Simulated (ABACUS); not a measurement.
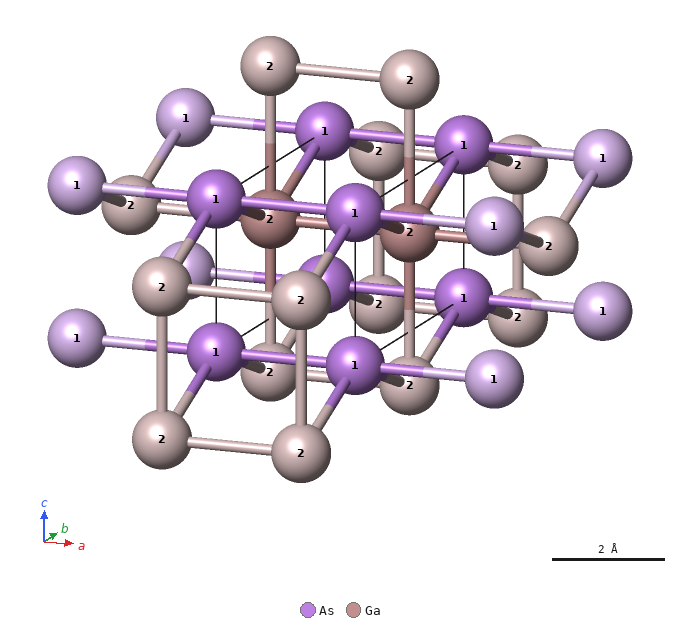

Figure 1. The structure as given in the input (ball-and-stick view of the cell of the calculation, seen slightly off an axis; neighbours outside the cell are drawn fainter; atoms are numbered from 1 in the order of the input). An atom can appear more than once, as a periodic image.

# Single-point calculation, with input and output: GaAs (part 1 of 2)

- system: GaAs (2 atoms in the cell)
- method: Kohn-Sham DFT of a periodic cell, PBE, PseudoDojo NC SR 0.4.1 PBE standard, no spin polarisation (ABACUS 3.10.1)

The structure derives from a Materials Project entry.

The input:
```
INPUT_PARAMETERS
suffix              GaAs
calculation         scf
basis_type          pw
pseudo_dir          ./
symmetry            1
dft_functional      pbe
ecutwfc             84
pseudo_rcut         7
nspin               1
nbands              18
ks_solver           dav
smearing_method     fd
smearing_sigma      0.00367493
scf_thr             1e-08
scf_nmax            100
mixing_type         broyden
mixing_beta         0.7
cal_force           1
cal_stress          1
out_chg             1
out_pot             2
out_elf             1
```

File STRU:
```
ATOMIC_SPECIES
As 74.9216 As.upf
Ga 69.7230 Ga.upf

LATTICE_CONSTANT
1.8897261246

LATTICE_VECTORS
2.6750630000 0.0000000000 0.0000000000
0.0000000000 5.2694780000 0.0000000000
0.0000000000 0.0000000000 2.8221000000

ATOMIC_POSITIONS
Direct

As
0.0
1
0.0000000000 0.0000000000 0.0006130000 1 1 1

Ga
0.0
1
0.0000000000 0.5000000000 0.6493870000 1 1 1
```

File KPT:
```
K_POINTS
0
Gamma
10 5 9 0 0 0
```

Run on 4 threads of Intel Xeon (Granite Rapids), 32 GiB of memory available, shared host.

Launch command:
```bash
OMP_NUM_THREADS=1 mpirun -np 4 abacus > log
```

Log:
```
ABACUS v3.10.1

               Atomic-orbital Based Ab-initio Computation at UStc

 ------------------------------------------------------------------------------------

 READING GENERAL INFORMATION
                           global_out_dir = OUT.GaAs/
                           global_in_card = INPUT
                               pseudo_dir = ./
                              orbital_dir =
                                    DSIZE = 4
                                    GSIZE = 1

 READING UNITCELL INFORMATION
                                    ntype = 2
                  lattice constant (Bohr) = 1.88973
              lattice constant (Angstrom) = 1

 READING ATOM TYPE 1
                               atom label = As
                      L=0, number of zeta = 1
                      L=1, number of zeta = 1
                      L=2, number of zeta = 1
             number of atom for this type = 1

 READING ATOM TYPE 2
                               atom label = Ga
                      L=0, number of zeta = 1
                      L=1, number of zeta = 1
                      L=2, number of zeta = 1
             number of atom for this type = 1

                        TOTAL ATOM NUMBER = 2
DIRECT COORDINATES
    atom                   x                   y                   z     mag                  vx                  vy                  vz
taud_As1            0.0000000000        0.0000000000        0.0006130000  0.0000        0.0000000000        0.0000000000        0.0000000000
taud_Ga1            0.0000000000        0.5000000000        0.6493870000  0.0000        0.0000000000        0.0000000000        0.0000000000

                          Volume (Bohr^3) = 268.454
                             Volume (A^3) = 39.7808

 Lattice vectors: (Cartesian coordinate: in unit of a_0)
             +2.67506                  +0                  +0
                   +0            +5.26948                  +0
                   +0                  +0             +2.8221
 Reciprocal vectors: (Cartesian coordinate: in unit of 2 pi/a_0)
            +0.373823                  -0                  +0
                   -0           +0.189772                  -0
                   +0                  -0           +0.354346
 The esolver type has been set to : ksdft_pw

                PAO radial cut off (Bohr) = 7

 Read in pseudopotential file is As.upf
                     pseudopotential type = NC
          exchange-correlation functional = PBE
                 nonlocal core correction = 1
                        valence electrons = 15
                                     lmax = 2
                           number of zeta = 3
                     number of projectors = 6
                           L of projector = 0
                           L of projector = 0
                           L of projector = 1
                           L of projector = 1
                           L of projector = 2
                           L of projector = 2
                PAO radial cut off (Bohr) = 7

 Read in pseudopotential file is Ga.upf
                     pseudopotential type = NC
          exchange-correlation functional = PBE
                 nonlocal core correction = 1
                        valence electrons = 13
                                     lmax = 2
                           number of zeta = 3
                     number of projectors = 6
                           L of projector = 0
                           L of projector = 0
                           L of projector = 1
                           L of projector = 1
                           L of projector = 2
                           L of projector = 2
     initial pseudo atomic orbital number = 18

 SETUP THE ELECTRONS NUMBER
            electron number of element As = 15
      total electron number of element As = 15
            electron number of element Ga = 13
      total electron number of element Ga = 13
            AUTOSET number of electrons:  = 28
                           occupied bands = 14
                                   NBANDS = 18
                                   NLOCAL = 18

%%%%%%%%%%%%%%%%%%%%%%%%%%%%%%%%%%%%%%%%%%%%%%%%%%%%%%%%%%%%%%%%%%%%%%%%%%%%%%%%%%%%%%%%%%%%%%%%%%%%%%%%%%
 Warning: the number of valence electrons in pseudopotential > 5 for As: [Ar] 3d10 4s2 4p3
 Warning: the number of valence electrons in pseudopotential > 3 for Ga: [Ar] 3d10 4s2 4p1
 Pseudopotentials with additional electrons can yield (more) accurate outcomes, but may be less efficient.
 If you're confident that your chosen pseudopotential is appropriate, you can safely ignore this warning.
%%%%%%%%%%%%%%%%%%%%%%%%%%%%%%%%%%%%%%%%%%%%%%%%%%%%%%%%%%%%%%%%%%%%%%%%%%%%%%%%%%%%%%%%%%%%%%%%%%%%%%%%%%

 SETUP THE PLANE WAVE BASIS
 energy cutoff for charge/potential (unit:Ry) = 336
            fft grid for charge/potential = [ 30, 60, 32 ]
                        fft grid division = [ 1, 1, 1 ]
        big fft grid for charge/potential = [ 30, 60, 32 ]
                                     nbxx = 14400
                                     nrxx = 14400

 SETUP PLANE WAVES FOR CHARGE/POTENTIAL
                    number of plane waves = 27905
                         number of sticks = 1343

 PARALLEL PW FOR CHARGE/POTENTIAL
     PROC   COLUMNS(POT)             PW
        1            336           6976
        2            336           6976
        3            335           6977
        4            336           6976
 --------------- sum -------------------
        4           1343          27905
                            number of |g| = 2372
                                  max |g| = 30.3898
                                  min |g| = 0.144054

----------- Double Check Mixing Parameters Begin ------------
mixing_type: broyden
mixing_beta: 0.7
mixing_gg0: 1
mixing_gg0_min: 0.1
mixing_ndim: 8
----------- Double Check Mixing Parameters End ------------

 LATTICE VECTORS: (CARTESIAN COORDINATE: IN UNIT OF A0)
             +2.67506                  +0                  +0
                   +0            +5.26948                  +0
                   +0                  +0             +2.8221
                       right hand lattice = 1
                                   NORM_A = 2.67506
                                   NORM_B = 5.26948
                                   NORM_C = 2.8221
                           ALPHA (DEGREE) = 90
                           BETA  (DEGREE) = 90
                           GAMMA (DEGREE) = 90

 The lattice vectors have been changed (STRU_SIMPLE.cif)

(for optimal symmetric configuration:)
                             BRAVAIS TYPE = 8
                     BRAVAIS LATTICE NAME = 08. Orthorhombic P(simple)
                                    ibrav = 8
                                    IBRAV = 8
                                  BRAVAIS = SIMPLE ORTHORHOMBIC CELL
                       LATTICE CONSTANT A = 2.67506
                                B/A RATIO = 1.05497
                                C/A RATIO = 1.96985
Original cell was already a primitive cell.
                        ROTATION MATRICES = 8
              PURE POINT GROUP OPERATIONS = 4
                   SPACE GROUP OPERATIONS = 4
                                       C2 = 1
                                       C3 = 0
                                       C4 = 0
                                       C6 = 0
                                       S1 = 2
                                       S3 = 0
                                       S4 = 0
                                       S6 = 0
                              POINT GROUP = C_2v
                                       C2 = 1
                                       C3 = 0
                                       C4 = 0
                                       C6 = 0
                                       S1 = 2
                                       S3 = 0
                                       S4 = 0
                                       S6 = 0
               POINT GROUP IN SPACE GROUP = C_2v

 SETUP K-POINTS
                                    nspin = 1
                   Input type of k points = Monkhorst-Pack(Gamma)
                                   nkstot = 450
                       right hand lattice = 1
(for reciprocal lattice: )
                             BRAVAIS TYPE = 8
                     BRAVAIS LATTICE NAME = 08. Orthorhombic P(simple)
                                    ibrav = 8
                       right hand lattice = 1
(for k-lattice: )
                             BRAVAIS TYPE = 8
                     BRAVAIS LATTICE NAME = 08. Orthorhombic P(simple)
                                    ibrav = 8
                       right hand lattice = 1
                        ROTATION MATRICES = 8
                               nkstot_ibz = 90
K-POINTS REDUCTION ACCORDING TO SYMMETRY
     IBZ    DIRECT_X    DIRECT_Y    DIRECT_Z  WEIGHT  ibz2bz
       1  0.00000000  0.00000000  0.00000000  0.0022       0
       2  0.10000000  0.00000000  0.00000000  0.0044       1
       3  0.20000000  0.00000000  0.00000000  0.0044       2
       4  0.30000000  0.00000000  0.00000000  0.0044       3
       5  0.40000000  0.00000000  0.00000000  0.0044       4
       6  0.50000000  0.00000000  0.00000000  0.0022       5
       7  0.00000000  0.20000000  0.00000000  0.0044      10
       8  0.10000000  0.20000000  0.00000000  0.0089      11
       9  0.20000000  0.20000000  0.00000000  0.0089      12
      10  0.30000000  0.20000000  0.00000000  0.0089      13
      11  0.40000000  0.20000000  0.00000000  0.0089      14
      12  0.50000000  0.20000000  0.00000000  0.0044      15
      13  0.00000000  0.40000000  0.00000000  0.0044      20
      14  0.10000000  0.40000000  0.00000000  0.0089      21
      15  0.20000000  0.40000000  0.00000000  0.0089      22
      16  0.30000000  0.40000000  0.00000000  0.0089      23
      17  0.40000000  0.40000000  0.00000000  0.0089      24
      18  0.50000000  0.40000000  0.00000000  0.0044      25
      19  0.00000000  0.00000000  0.11111111  0.0044      50
      20  0.10000000  0.00000000  0.11111111  0.0089      51
      21  0.20000000  0.00000000  0.11111111  0.0089      52
      22  0.30000000  0.00000000  0.11111111  0.0089      53
      23  0.40000000  0.00000000  0.11111111  0.0089      54
      24  0.50000000  0.00000000  0.11111111  0.0044      55
      25  0.00000000  0.20000000  0.11111111  0.0089      60
      26  0.10000000  0.20000000  0.11111111  0.0178      61
      27  0.20000000  0.20000000  0.11111111  0.0178      62
      28  0.30000000  0.20000000  0.11111111  0.0178      63
      29  0.40000000  0.20000000  0.11111111  0.0178      64
      30  0.50000000  0.20000000  0.11111111  0.0089      65
[... 60 further k points ...]

                               nkstot now = 90
[... K-POINTS DIRECT COORDINATES: 90 rows ...]

           k-point number in this process = 90
       minimum distributed K point number = 90
[... stars of the k points ...]

[... K-POINTS CARTESIAN COORDINATES: 90 rows ...]

[... K-POINTS DIRECT COORDINATES: 90 rows ...]

 SETUP PLANE WAVES FOR WAVE FUNCTIONS
     energy cutoff for wavefunc (unit:Ry) = 84
              fft grid for wave functions = [ 30, 60, 32 ]
                    number of plane waves = 4543
                         number of sticks = 395

 PARALLEL PW FOR WAVE FUNCTIONS
     PROC   COLUMNS(POT)             PW
        1             98           1136
        2             98           1136
        3             99           1135
        4            100           1136
 --------------- sum -------------------
        4            395           4543

 SETUP NONLOCAL PSEUDOPOTENTIALS IN PLANE WAVE BASIS
 As non-local projectors:
 projector 1 L=0
 projector 2 L=0
 projector 3 L=1
 projector 4 L=1
 projector 5 L=2
 projector 6 L=2
 Ga non-local projectors:
 projector 1 L=0
 projector 2 L=0
 projector 3 L=1
 projector 4 L=1
 projector 5 L=2
 projector 6 L=2
      TOTAL NUMBER OF NONLOCAL PROJECTORS = 36

 Init Non-Local PseudoPotential table :
 Init Non-Local-Pseudopotential done.

                                     npwx = 892

 Make real space PAO into reciprocal space.
       max mesh points in Pseudopotential = 701
     dq(describe PAO in reciprocal space) = 0.01
                                    max q = 1104

 number of pseudo atomic orbitals for As is 3
WARNING: norm of atomic wavefunction # 2 of atomic type As is 0.999979, renormalized
WARNING: norm of atomic wavefunction # 3 of atomic type As is 0.998412, renormalized

 number of pseudo atomic orbitals for Ga is 3
WARNING: norm of atomic wavefunction # 2 of atomic type Ga is 0.99965, renormalized
WARNING: norm of atomic wavefunction # 3 of atomic type Ga is 0.983935, renormalized

 -------------------------------------------
 SELF-CONSISTENT
```
